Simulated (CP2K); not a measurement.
## Energy of GaP along an even scaling of the cell

System: GaP (2 atoms in the cell).
Method: Kohn-Sham DFT of a periodic cell, LDA, GTH-PADE with UZH-TZVP basis, no spin polarisation (CP2K 2026.2).

The 6 runs differ only in the geometry, by an even scaling of the cell at fixed fractional positions. The structure derives from an entry of the Crystallography Open Database.

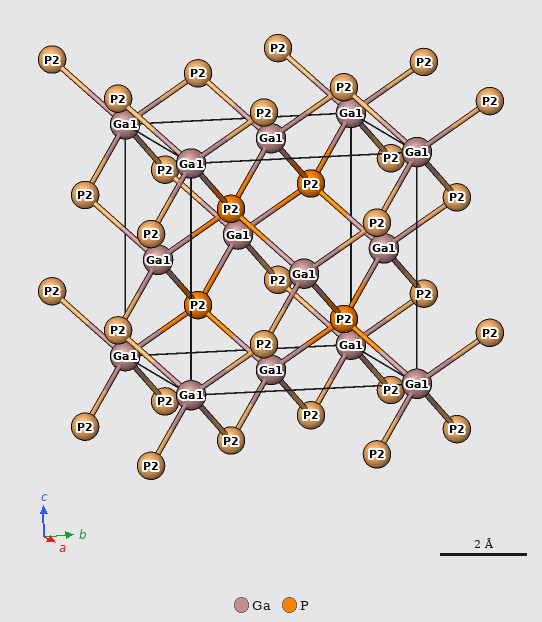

Figure 1. The structure of run 4 (ball-and-stick view of the cell 4 times as large as that of the calculation, set on its symmetry axes, seen slightly off an axis; neighbours outside the cell are drawn fainter; atoms are numbered from 1 in the order of the input).

## Input of run 4
```
&GLOBAL
  PROJECT gap_eos
  RUN_TYPE ENERGY_FORCE
  PRINT_LEVEL LOW
&END GLOBAL
&FORCE_EVAL
  METHOD QS
  STRESS_TENSOR ANALYTICAL
  &DFT
    BASIS_SET_FILE_NAME BASIS_MOLOPT_UZH
    POTENTIAL_FILE_NAME GTH_POTENTIALS
    WFN_RESTART_FILE_NAME previous-RESTART.kp
    &MGRID
      CUTOFF 450
      REL_CUTOFF 60
      NGRIDS 4
    &END MGRID
    &QS
      METHOD GPW
      EPS_DEFAULT 1.0E-9
    &END QS
    &KPOINTS
      SCHEME MONKHORST-PACK 8 8 8
      GAMMA_CENTERED T
      SYMMETRY T
      SYMMETRY_BACKEND SPGLIB
    &END KPOINTS
    &SCF
      SCF_GUESS RESTART
      EPS_SCF 1.0E-6
      MAX_SCF 100
      ADDED_MOS 10
      CHOLESKY OFF
      EPS_EIGVAL 1.0E-7
      &DIAGONALIZATION ON
        ALGORITHM STANDARD
      &END DIAGONALIZATION
      &MIXING ON
        METHOD BROYDEN_MIXING
        ALPHA 0.4
        BETA 1.5
        NBUFFER 8
      &END MIXING
      &SMEAR ON
        METHOD FERMI_DIRAC
        ELECTRONIC_TEMPERATURE 580.23
      &END SMEAR
    &END SCF
    &XC
      &XC_FUNCTIONAL
        &LDA_X
        &END LDA_X
        &LDA_C_PW
        &END LDA_C_PW
      &END XC_FUNCTIONAL
    &END XC
    &PRINT
      &KPOINTS ON
      &END KPOINTS
      &MULLIKEN ON
      &END MULLIKEN
      &MO ON
        ENERGIES T
        OCCUPATION_NUMBERS T
        &EACH
          QS_SCF 0
        &END EACH
        ADD_LAST NUMERIC
      &END MO
    &END PRINT
  &END DFT
  &SUBSYS
    &CELL
      A 3.8796099999 0.0000000000 0.0000000000
      B 1.9398049999 3.3598408167 0.0000000000
      C 1.9398049999 1.1199469389 3.1676883002
      PERIODIC XYZ
    &END CELL
    &COORD
      SCALED
      Ga  0.0000000000 0.0000000000 0.0000000000
      P   0.7500000000 0.7500000000 0.7500000000
    &END COORD
    &KIND Ga
      BASIS_SET TZVP-MOLOPT-PBE-GTH-q13
      POTENTIAL GTH-PADE-q13
    &END KIND
    &KIND P
      BASIS_SET TZVP-MOLOPT-PBE-GTH-q5
      POTENTIAL GTH-PADE-q5
    &END KIND
    &PRINT
      &ATOMIC_COORDINATES ON
      &END ATOMIC_COORDINATES
      &CELL ON
      &END CELL
    &END PRINT
  &END SUBSYS
  &PRINT
    &FORCES ON
    &END FORCES
    &STRESS_TENSOR ON
    &END STRESS_TENSOR
  &END PRINT
&END FORCE_EVAL
```

Command:
```bash
OMP_NUM_THREADS=1 cp2k.psmp -i gap_eos.inp -o gap_eos.out
```

Lattice vectors (Å) and fractional positions of run 4:
```
   3.879610    0.000000    0.000000
   1.939805    3.359841    0.000000
   1.939805    1.119947    3.167688
Ga  0.000000  0.000000  0.000000
P   0.750000  0.750000  0.750000
```

Run 3 differs from it as follows:
```diff
-      A 3.8796099999 0.0000000000 0.0000000000
-      B 1.9398049999 3.3598408167 0.0000000000
-      C 1.9398049999 1.1199469389 3.1676883002
+      A 3.8282183858 0.0000000000 0.0000000000
+      B 1.9141091928 3.3153343733 0.0000000000
+      C 1.9141091928 1.1051114578 3.1257272230
```

## Results, with one run withheld

```csv
run,volume per atom (Å³),"free energy per atom, from the lowest run given (meV)",pressure (GPa),gap on the mesh (eV)
1,19.026,5.21,3.12,1.41
2,19.431,0.00,1.04,1.45
3,19.836,?,?,?
4,20.645,12.11,−3.95,1.39
5,21.050,23.80,−5.27,1.24
6,21.455,38.63,−6.45,1.08
```

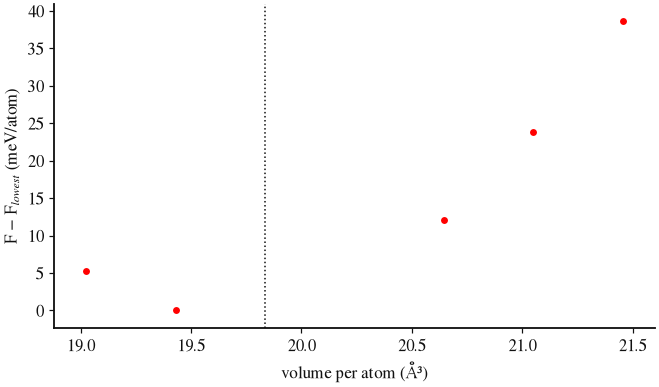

Figure 2. Free energy per atom of the runs given; the dotted line marks run 3.

What should run 3 give?

A cubic polynomial in V^(−2/3) (the Birch–Murnaghan form), fitted to the 5 runs given, misses them by under 0.01 meV per atom. With x = V^(−2/3) − 0.13445 Å⁻², it reads F = 4.6638 − 3732.6 x + 6.4439e+05 x² + 1.365e+06 x³ (meV per atom). At run 3 it gives −0.23 meV per atom, and the run itself gives −0.24. The slope of the fit gives a pressure −dF/dV of −0.82 GPa there, and the run prints −0.82 GPa. The fit has its minimum at 19.652 Å³ per atom, where V d²F/dV² gives 89.7 GPa: the bulk modulus at this level, since symmetry fixes the shape and the positions. The gap on the mesh lies between 1.08 eV (run 6) and 1.49 eV (run 3); run 3 has 1.49 eV. These are gaps of this functional on this mesh, which can miss the band edges; they aren't the measured gap.

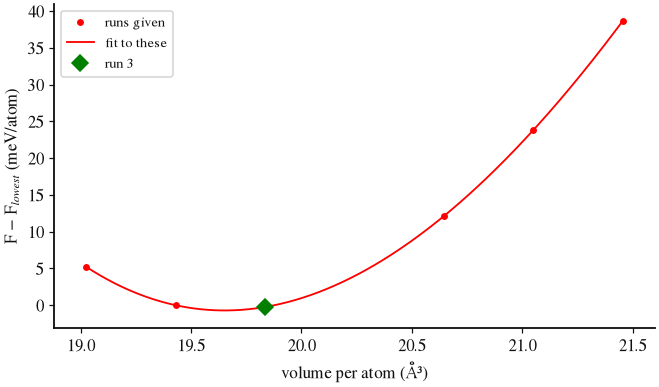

Figure 3. The fit and the withheld run.

## Some lines of the output (run 3)
```
[...]
  Total energy (extrapolated to T->0):                        -81.18017952810646
 MO| E(Fermi):            0.196059 a.u.          5.335049 eV
 MO| Band gap:            0.152469 a.u.          4.148886 eV
 MO| Band gap:            0.158556 a.u.          4.314524 eV
 MO| Band gap:            0.148015 a.u.          4.027701 eV
 MO| Band gap:            0.161222 a.u.          4.387062 eV
 MO| Band gap:            0.162605 a.u.          4.424697 eV
 MO| Band gap:            0.163333 a.u.          4.444506 eV
 MO| Band gap:            0.139613 a.u.          3.799072 eV
 MO| Band gap:            0.168069 a.u.          4.573380 eV
 MO| Band gap:            0.196643 a.u.          5.350929 eV
 MO| Band gap:            0.218984 a.u.          5.958853 eV
 MO| Band gap:            0.220602 a.u.          6.002897 eV
 MO| Band gap:            0.192528 a.u.          5.238964 eV
```

Timing: 6 timed runs behind this (LDA single point; inputs of 2 atoms) needed 28 to 32 s of wall time each (median 30 s), on one thread of Arm Neoverse V2. The hosts were shared with other jobs.
